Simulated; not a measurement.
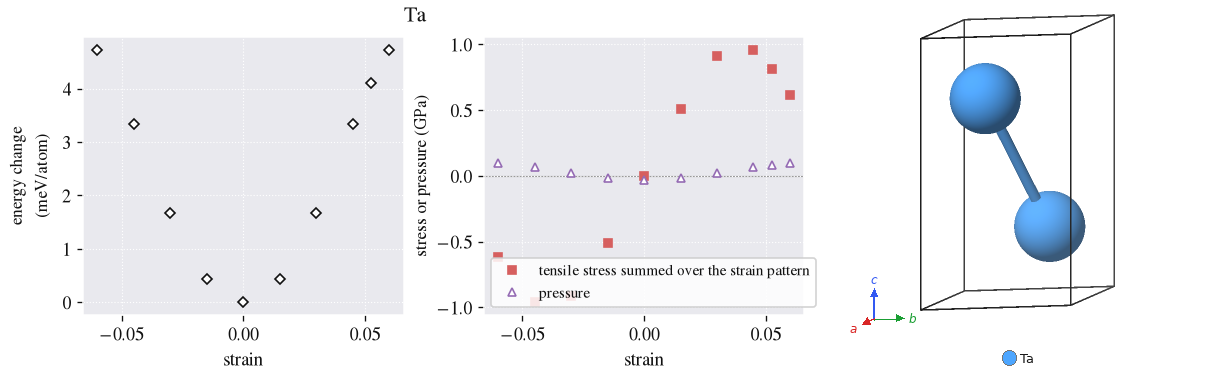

Calculation: homogeneous strain of a crystal along one Voigt pattern with engineering shear, fractional coordinates fixed, by plane-wave density functional theory with PAW datasets, free energies less that of the undisturbed cell, pressure positive in compression; scalar-relativistic. Level: PBEsol, no spin polarisation.

```
       setting                                                          value
   wave cutoff                                                         420 eV
        k mesh                                                       24×24×12
   occupations                                                       Gaussian
smearing width                                                        0.15 eV
       k shift                                         (0, 0, 0) (mesh steps)
         start                                                        relaxed
strain pattern  (0, 0, 0, 0, 0, 1) (xx yy zz yz xz xy with engineering shear)
```

The given structure:
```xyz
2
Lattice="2.8669 0.0000 0.0000 -1.4335 2.4828 0.0000 0.0000 0.0000 5.0914" Properties=species:S:1:pos:R:3 pbc="T T T"
Ta    1.4335    0.8276    3.8186
Ta    0.0000    1.6552    1.2729
```

Energy change, tensile stress summed over the strain pattern and pressure against strain for Ta, space group P6_3/mmc (No. 194). The cell is drawn beside the plot.

The points at strain −0.045, −0.015, 0.03 and 0.06 follow from computed ones by symmetry.

The energy rises on both sides of the starting structure, which is therefore the lowest of these points. The energy change is 4.73 meV/atom at strain −0.0600 and 4.73 meV/atom at 0.0600; the lowest computed point is at strain 0.0000 (0.00 meV/atom). The tensile stress summed over the strain pattern goes from −0.619 GPa at strain −0.0600 to 0.619 GPa at 0.0600, not monotonically, with a low of −0.961 GPa at −0.0450 and a high of 0.961 GPa at 0.0450, and changes sign near 0.000. The pressure goes from 0.096 GPa at strain −0.0600 to 0.096 GPa at 0.0600, not monotonically, with a low of −0.030 GPa at 0.0000, and changes sign near −0.022 and 0.022.

Run times: 6 of the runs behind this (PBEsol single point; inputs of 2 atoms) took 12 to 72 s of wall time each (median 55 s), on one thread of Arm Neoverse V1. Launch command: `dft run input.yaml --threads 1 --pin off --max-ram 2560MiB --backend cpu --events-out ev --progress --plain --runs-dir out`. The hosts were shared, so the times are rough. The program was a development build.
